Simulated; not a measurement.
## Energy of W along an even scaling of the cell

System: W (4 atoms in the cell).
Method: Kohn-Sham DFT of a periodic cell, LDA, built-in PAW, no spin polarisation.

The 5 runs differ only in the geometry, by an even scaling of the cell at fixed fractional positions. The structure derives from a Materials Project entry.

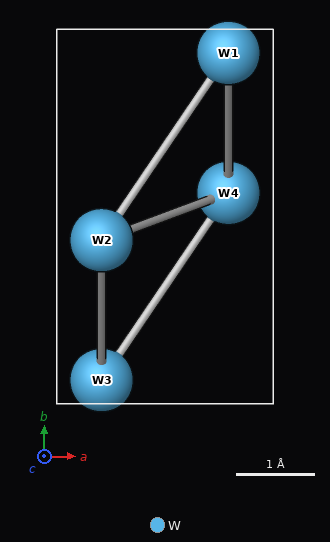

Figure 1. The structure of run 3 (ball-and-stick view of the cell of the calculation, along the c axis; atoms are numbered from 1 in the order of the input).

## Input of run 3
```yaml
crystal:
  lattice:
    - [2.7908046399, 0.0, 0.0]
    - [0.0, 4.8312255936, 0.0]
    - [0.0, 0.0, 4.8906490714]
  atoms:
    - { symbol: W, position: [0.793172, 0.936843, 0.75] }
    - { symbol: W, position: [0.206828, 0.436843, 0.75] }
    - { symbol: W, position: [0.206828, 0.063157, 0.25] }
    - { symbol: W, position: [0.793172, 0.563157, 0.25] }
hamiltonian:
  xc: lda
  pseudopotentials: { kind: paw }
kpoints:
  mp_grid: { grid: [9, 6, 6] }
scf:
  occupations: { method: fermi_dirac, width: 0.05 }
output:
  forces: true
  stress: true
  eigenvalues: true
```

Command:
```bash
dft run input.yaml --threads 2 --pin off --max-ram 5632MiB --backend cpu --events-out ev --progress --plain --runs-dir out
```

Lattice vectors (Å) and fractional positions of run 3:
```
   2.790805    0.000000    0.000000
   0.000000    4.831226    0.000000
   0.000000    0.000000    4.890649
W   0.793172  0.936843  0.750000
W   0.206828  0.436843  0.750000
W   0.206828  0.063157  0.250000
W   0.793172  0.563157  0.250000
```

Run 2 differs from it as follows:
```diff
-    - [2.7908046399, 0.0, 0.0]
-    - [0.0, 4.8312255936, 0.0]
-    - [0.0, 0.0, 4.8906490714]
+    - [2.7716889397, 0.0, 0.0]
+    - [0.0, 4.7981339688, 0.0]
+    - [0.0, 0.0, 4.8571504237]
```

## Results, with one run withheld

```csv
run,volume per atom (Å³),"free energy per atom, from the lowest run given (meV)",pressure (GPa)
1,15.812,0.00,1.40
2,16.149,?,?
3,16.485,20.25,−10.62
4,16.822,48.01,−15.73
5,17.831,188.18,−28.09
```

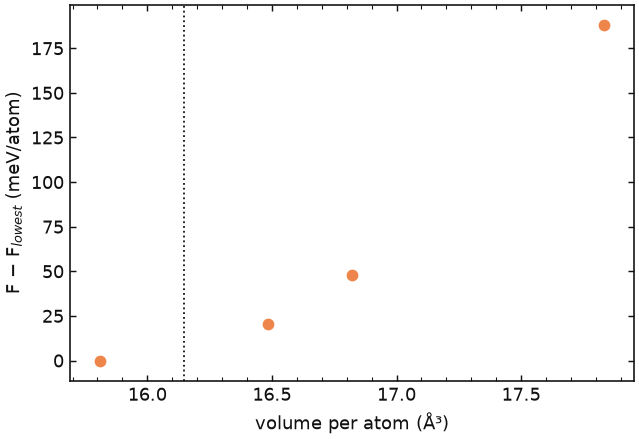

Figure 2. Free energy per atom of the runs given; the dotted line marks run 2.

Estimate the energy of run 2 from the others.

A quadratic polynomial in V^(−2/3) (the Birch–Murnaghan form), fitted to the 4 runs given, misses them by under 0.01 meV per atom. With x = V^(−2/3) − 0.15299 Å⁻², it reads F = 37.696 − 14404 x + 1.365e+06 x² (meV per atom). At run 2 it gives 3.86 meV per atom, and the run itself gives 3.82. The slope of the fit gives a pressure −dF/dV of −4.94 GPa there, and the run prints −4.93 GPa. The fit has its minimum at 15.882 Å³ per atom, where V d²F/dV² gives 307 GPa. Cell shape and fractional positions are held, so this is the stiffness under even scaling; the relaxed bulk modulus wasn't computed.

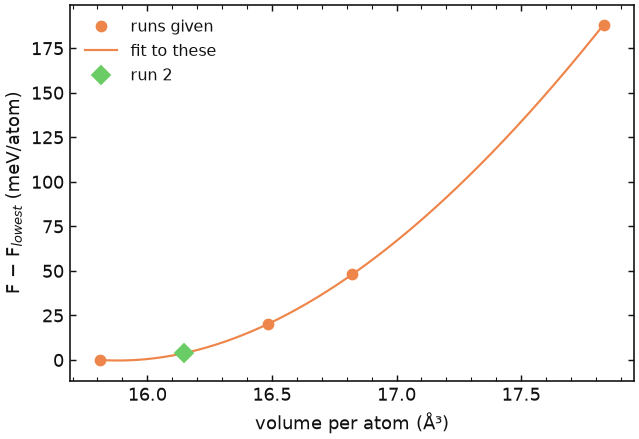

Figure 3. The fit and the withheld run.

## Output, shortened to warnings, some set-up lines, iterations and results (run 2)
```
Basis set: ecut = 420 eV, 1277 PW (Γ)
Symmetry: 8 space group operations
k-points: 80 of 324
Initial density: superposition of atomic densities (neutral atoms: chi_scale 0, normalization atom), corrected by the library's trained network
[...]
SCF iter   1: F=—  HF=-40517.347247 eV  |F-HF|=—  |Δ(HF+E_count)|=         —  Δρ=9.09e-3  dr2=4.70e-2  ethr=1.77e-3  ⟨swp⟩=4.8  Hψ=10709  notcnv=0
SCF iter   2: F=—  HF=-40517.336651 eV  |F-HF|=—  |Δ(HF+E_count)|=   1.06e-2  Δρ=5.52e-3  dr2=1.80e-2  ethr=8.39e-5  ⟨swp⟩=1.1  Hψ=3379  notcnv=0
SCF iter   3: F=—  HF=-40517.330537 eV  |F-HF|=—  |Δ(HF+E_count)|=   6.11e-3  Δρ=7.27e-4  dr2=2.73e-4  ethr=3.22e-5  ⟨swp⟩=2.0  Hψ=3991  notcnv=0
SCF iter   4: F=—  HF=-40517.330464 eV  |F-HF|=—  |Δ(HF+E_count)|=   7.24e-5  Δρ=1.13e-4  dr2=3.76e-6  ethr=4.88e-7  ⟨swp⟩=2.7  Hψ=4650  notcnv=0
SCF iter   5: F=—  HF=-40517.330464 eV  |F-HF|=—  |Δ(HF+E_count)|=   1.24e-7  Δρ=1.96e-5  dr2=1.86e-7  ethr=6.71e-9  ⟨swp⟩=2.0  Hψ=3535  notcnv=0
SCF iter   6: F=-40517.330464 eV  HF=-40517.330464 eV  |F-HF|=4.73e-10  |Δ(HF+E_count)|=   2.32e-8  Δρ=2.36e-6  dr2=2.09e-9  ethr=1.79e-10  ⟨swp⟩=5.3  Hψ=9437  notcnv=0
SCF 1 converged in 6 iterations: F = -40517.330464 eV  dr2 = 2.09e-9
SCF converged after 6 iterations
Free energy (F): -40517.330464 eV
Harris-Foulkes:  -40517.330464 eV  (|F-HF|=4.73e-10)
Internal energy: -40517.302027 eV  (E = F + TS)
E sigma→0 (E₀):  -40517.316246 eV
Entropy (-TS):   -0.028437 eV (-7.109 meV/atom)
Fermi energy:    21.468295 eV
--- Per-component energies (eV) ---
  E_band       = -365.350637
  E_kinetic    = 1802.893027
  E_local      = -2511.586634  (includes V_loc(G=0)·N_el)
  E_nonlocal   = 27.397321
  E_hartree    = 895.960750
  E_xc         = -1059.631965
  E_vxc        = -955.093724  (∫ρ·V_xc dr)
  E_paw        = -33238.874408  (= ΣΔE_a)
  E_vpaw       = -520.882713  (= ΣTr[D̂ρ^β])
  E_aug_tail   = -0.000243  (compensation charges beyond the density's cutoff)
  E_ewald      = -6434.592487
  E_core_change = 1.132612  (= ΣΔE_core)
  E_smearing   = -0.028437  (= −TS)
  E_closure    = 0.000000  (closes the sum)
  Σ components = -40517.330464   (vs F -40517.330464, Δ=0.00e0)
--- Forces (eV/Å), atoms counted from 1 ---
  atom   1  W     -0.07612502     0.06688947     0.00000000
  atom   2  W      0.07612502     0.06688947     0.00000000
  atom   3  W      0.07612502    -0.06688947     0.00000000
  atom   4  W     -0.07612502    -0.06688947     0.00000000
  max |Σ_I F_I| component: 1.39e-17 eV/Å
--- Stress (GPa, compression-positive) ---
       -3.872240      -0.000000      -0.000000
       -0.000000      -5.070657      -0.000000
       -0.000000      -0.000000      -5.841114
  P = ⅓ Tr σ = -4.9280 GPa (-49.280 kbar)
```

Notes: Spin–orbit coupling is left out, which matters for W.

Time and hardware: 5 timed runs behind this (LDA single point; inputs of 4 atoms) took 3.6 to 4.4 s of wall time each (median 3.9 s), on 2 threads of Arm Neoverse V1. The hosts were shared, and the program was a development build.
